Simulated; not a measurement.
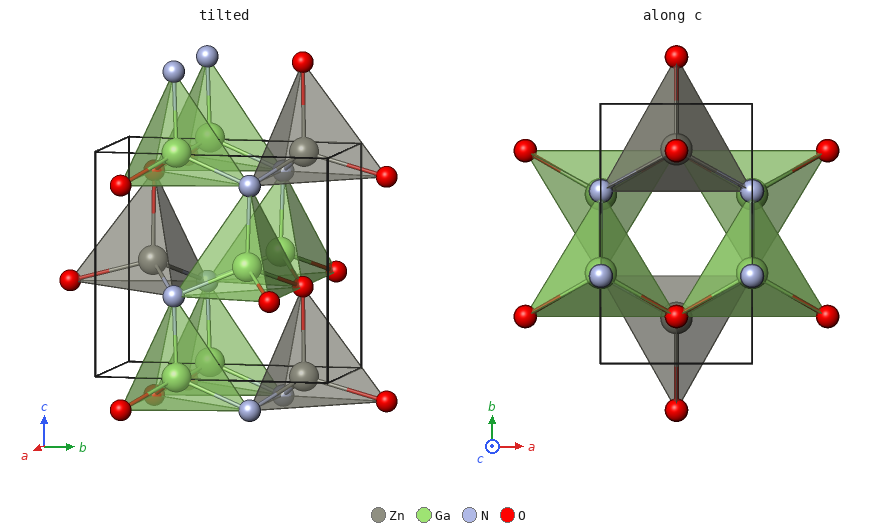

An orthographic polyhedral view of the structure, slightly off an axis and along the c axis. The conventional unit cell is outlined; an atom on or near a face, edge or corner is repeated at each equivalent position. Some neighbours outside the box are added.

ZnGaNO, space group Pmc2_1 (No. 26), a = 3.227 Å, b = 5.541 Å, c = 5.230 Å, α = 90.00°, β = 90.00°, γ = 90.00°. The starting point was a structure listed in the Materials Project. Earlier steps of the study, as a rule a relaxation of our own, may have changed the cell and positions, so they can lie some per cent off the listed ones. It went into a calculation with the program.

This one geometry was computed with an electronic-structure code (DFT, plane waves, PAW) at five levels of theory: PBE0, r2SCAN, PBE with spin-orbit coupling, PBE and HSE06. It was relaxed beforehand with r2SCAN.

> Which level gives the highest pressure at this volume, and what does that say about its equilibrium volume?

Highest: PBE with spin-orbit coupling (6.1 GPa) and PBE (6.1 GPa), which points to the largest equilibrium volume. Lowest, with the smallest volume: r2SCAN (0.0 GPa). Levels within 0.5 GPa of each other can't be told apart.

> How does the band gap change with the level of theory?

PBE with spin-orbit coupling: a gap of 0.44 eV, indirect; PBE: a gap of 0.45 eV, indirect; r2SCAN: a gap of 0.80 eV, indirect; HSE06: a gap of 1.80 eV, indirect; PBE0: a gap of 2.50 eV, indirect.

> Collect the results in a table.

| level | cutoff (eV) | k-mesh of the run's cell | gap (eV) | pressure (GPa) |
| --- | --- | --- | --- | --- |
| PBE0 | 420 | 4×4×4 | 2.50 | 0.6 |
| r2SCAN | 500 | 8×6×6 | 0.80 | 0.0 |
| PBE with spin-orbit coupling | 420 | 8×6×6 | 0.44 | 6.1 |
| PBE | 420 | 8×6×6 | 0.45 | 6.1 |
| HSE06 | 420 | 4×4×4 | 1.80 | 0.8 |

Gaps are taken on the k-mesh, the band path or extra points of each run.

Time and hardware: 5 timed runs behind this (inputs of 8 atoms) took 26 s to 5.3 min of wall time each (median 2.2 min), on 4 threads of Intel Xeon at 2.5 GHz (Skylake/Cascade Lake). Of these: PBE band structure, 26 s; r2SCAN single point, 40 s; HSE06 single point, 5 min; PBE0 single point, 5.3 min. Launch command: `dft run input.yaml --threads 4 --pin off --max-ram 5529MiB --backend cpu --events-out ev --progress --plain --runs-dir out`. This isn't a like-for-like benchmark. The hosts were shared, and the program was a development build.
